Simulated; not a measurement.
System: SnO, space group Pmn2_1 (No. 31).

Structure:
```xyz
12
Lattice="-3.3156 0.0000 0.0000 0.0000 -5.7050 0.0000 0.0000 0.0000 11.6825" Properties=species:S:1:pos:R:3 pbc="T T T"
Sn    0.0000   -4.3712   10.3237
Sn    0.0000   -4.3712    2.5354
Sn    0.0000   -4.3712    6.4296
Sn   -1.6578   -1.3338    8.3766
Sn   -1.6578   -1.3338    0.5883
Sn   -1.6578   -1.3338    4.4825
O     0.0000   -0.6540   11.0934
O     0.0000   -0.6540    3.3051
O     0.0000   -0.6540    7.1992
O    -1.6578   -5.0510    9.1463
O    -1.6578   -5.0510    1.3580
O    -1.6578   -5.0510    5.2522
```

Method: rigid slide of a crystal across a plane by tilting cell vector c, one fault a cell, unrelaxed, by plane-wave density functional theory with PAW datasets, free energies less that of the undisturbed cell; scalar-relativistic. Level: PBEsol, no spin polarisation.

- wave cutoff: 420 eV
- k mesh: 8×5×3
- occupations: Gaussian
- smearing width: 0.05 eV
- k shift: (0, 0, 0) (mesh steps)
- start: relaxed
- height of the cut: 0 (fraction of cell vector c)
- slip vector: (1, -1) (multiples of cell vectors a and b)

Predict the fault energy and shear traction against slip. The slip takes the values 0.0000, 0.0833, 0.1667, 0.2500, 0.3333, 0.4167, 0.5000, 0.5833, 0.6667, 0.8333.

The highest fault energy among the points, a lower bound to the barrier to rigid slip along this vector, is 8710 mJ/m² at slip 0.5; no local minimum, hence no metastable fault, shows among the points. The shear traction goes from 0.00 GPa at slip 0.0000 to −26.81 GPa at 0.8333, not monotonically, with a high of 47.90 GPa at 0.1667 and a low of −43.27 GPa at 0.5833. The spacing at cut is 1.18 Å.

```csv
slip (fraction of the slip vector),fault energy (mJ/m²),shear traction (GPa)
0.0000,0.0,0.00
0.0833,866.4,33.60
0.1667,3382.4,47.90
0.2500,5006.4,10.41
0.3333,5650.2,24.24
0.4167,7701.4,39.85
0.5000,8714.7,-9.23
0.5833,7020.7,-43.27
0.6667,4820.1,-33.38
0.8333,1849.7,-26.81
```

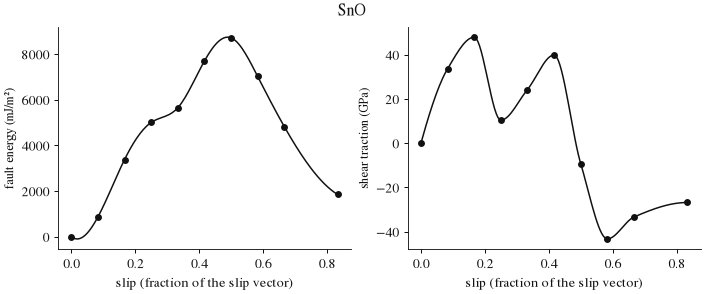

Caveats: gap closes along the scan on a mesh chosen for the insulator; odd k mesh can miss points on the zone edge.

Timing: 10 of the runs behind this (PBEsol single point; inputs of 12 atoms) needed 46 to 92 s of wall time each (median 79 s), on 2 threads of Intel Xeon at 2.5 GHz (Skylake/Cascade Lake). Launch command: `dft run input.yaml --threads 2 --pin off --max-ram 5120MiB --backend cpu --events-out ev --progress --plain --runs-dir out`. The hosts were shared, and the program was a development build.
